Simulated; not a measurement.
## Electronic structure of Co$_{3}$W in real space

Input file:

```
crystal:
  lattice:
    - [3.6202011457, 0.0, 0.0]
    - [0.0, 3.6202011457, 0.0]
    - [0.0, 0.0, 3.6202011457]
  atoms:
    - { symbol: Co, position: [0.5, 0.5, 0.0], spin: -0.25 }
    - { symbol: Co, position: [0.5, 0.0, 0.5], spin: -0.25 }
    - { symbol: Co, position: [0.0, 0.5, 0.5], spin: -0.25 }
    - { symbol: W, position: [0.0, 0.0, 0.0] }
basis:
  ecutwfc: 420
kpoints:
  mp_grid: { grid: [12, 12, 12] }
hamiltonian:
  xc: pbesol
scf:
  occupations: { method: gaussian, width: 0.1 }
output:
  forces: true
  stress: true
  eigenvalues: true
  populations: true
  write_density: true
  write_potential: true
  elf: true
  volumetric_format: npy
magnetization:
  spin_polarized: true
```

Command:

```sh
dft run input.yaml --threads 1 --pin off --max-ram 2560MiB --backend cpu --events-out ev --progress --plain --runs-dir out
```

Below, planes, directions and counts refer to the conventional cell (a = 3.62 Å, b = 3.62 Å, c = 3.62 Å, α = 90.00°, β = 90.00°, γ = 90.00°).

Space group Pm-3m; a structure from a database of computed crystals, not necessarily the ambient phase; changed on purpose from its base cell (volume × 1.06); computed pressure about −16 GPa in this cell; spin-polarised.

The calculation used DFT PBEsol, scalar-relativistic, plane waves, PAW.

Core electrons are frozen (PAW), and the valence fields are smoothed inside the atomic spheres.

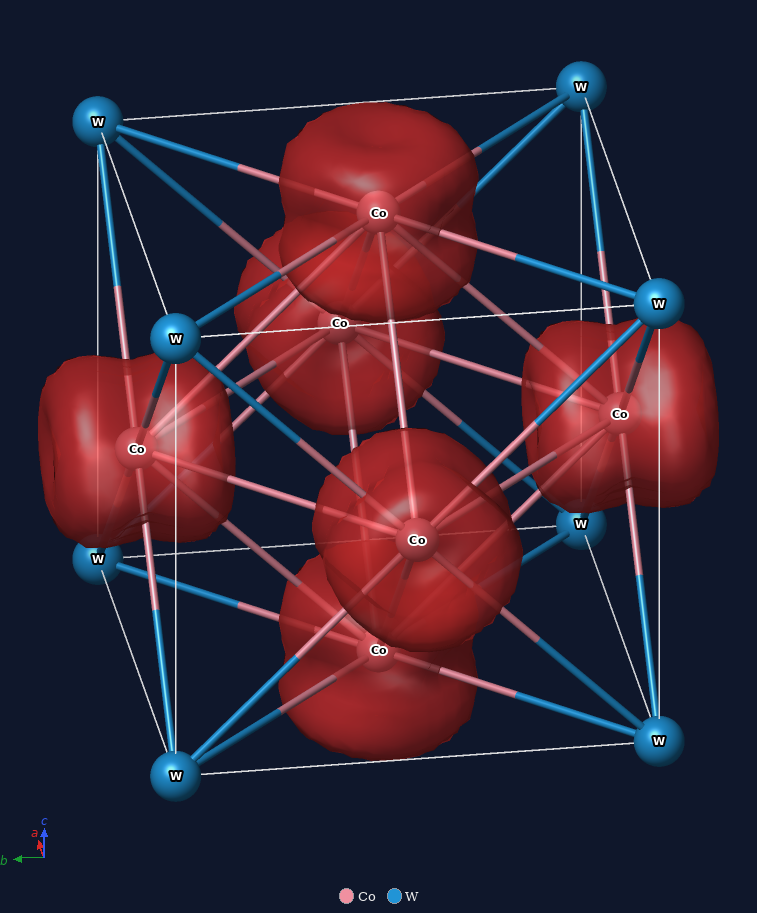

Figure 1. Isosurfaces of the spin density at +0.03 (green) and −0.03 e/Å³ (red), seen at an oblique angle. Sticks mark near contacts.

### Where is the spin, and how is it ordered?

The largest spin moments sit on Co: −0.3 μB (×3) in one cell of 4 atoms, with smaller moments on W (up to +0.10 μB): parallel moments on the main sites in this solution. The cell of the calculation (4 atoms) carries 0.7 μB of net spin moment. Only one sign reaches the isovalue.

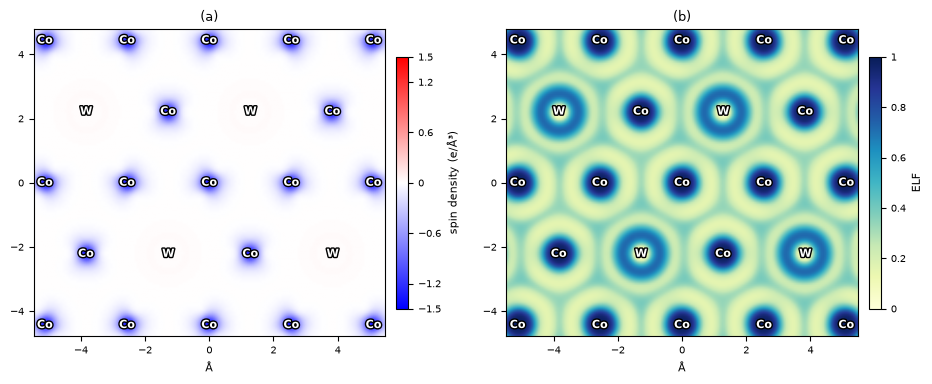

Figure 2. (a) magnetisation density (up minus down); (b) electron localisation function on the (111) plane of the conventional cell.

### What do the fields say about this system?

The plane passes through Co and W nuclei.
Co–Co (2.56 Å): the ELF is about 0.30 at the midpoint.
Co–W (2.56 Å): the ELF is about 0.30 at the midpoint.
The features right at Co and W lie inside the PAW spheres, where the map follows smoothed inner orbitals and isn't to be read closely.

### Metal or insulator at this level of theory?

It is metallic or semimetallic at this level of theory: no gap opens.

A run of the PBEsol single point behind this (4 atoms in its input) took 16 s of wall time on one thread of Intel Xeon 6975P-C (Granite Rapids), with a peak memory of 0.59 GiB. The host was shared with other jobs. The program was a development build.
